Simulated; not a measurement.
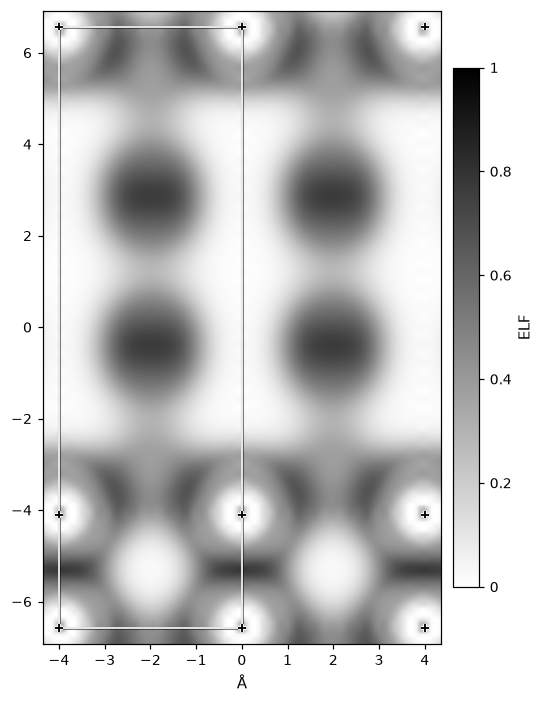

The electron localisation function on a plane through atoms (crosses mark nuclei in the plane).

The calculation used an electronic-structure code, DFT PBEsol, scalar-relativistic, plane waves, PAW.

Candidates:
A. Ge, a = 4.00 Å, b = 4.00 Å, c = 13.15 Å, α = 90.00°, β = 90.00°, γ = 120.00°. Space group P6₃/mmc; a cell that goes back to a database of computed crystals (as listed there, or changed since), not necessarily the ambient phase.
B. TaN, a = 2.92 Å, b = 2.92 Å, c = 2.87 Å, α = 90.00°, β = 90.00°, γ = 120.00°. Space group P-6m2.

### Which system is this?

Candidate A: Ge on the (100) plane of the conventional cell, which holds Ge. Ge–Ge (2.47 Å): the ELF peaks at about 0.80 between the atoms.

Timing: of two timed runs behind this (PBEsol cell relaxation), the shorter took 1.8 min of wall time and the longer 2 min, on 1 to 2 threads of Intel Xeon at 2.5 GHz (Skylake/Cascade Lake). Shared hosts; development build.
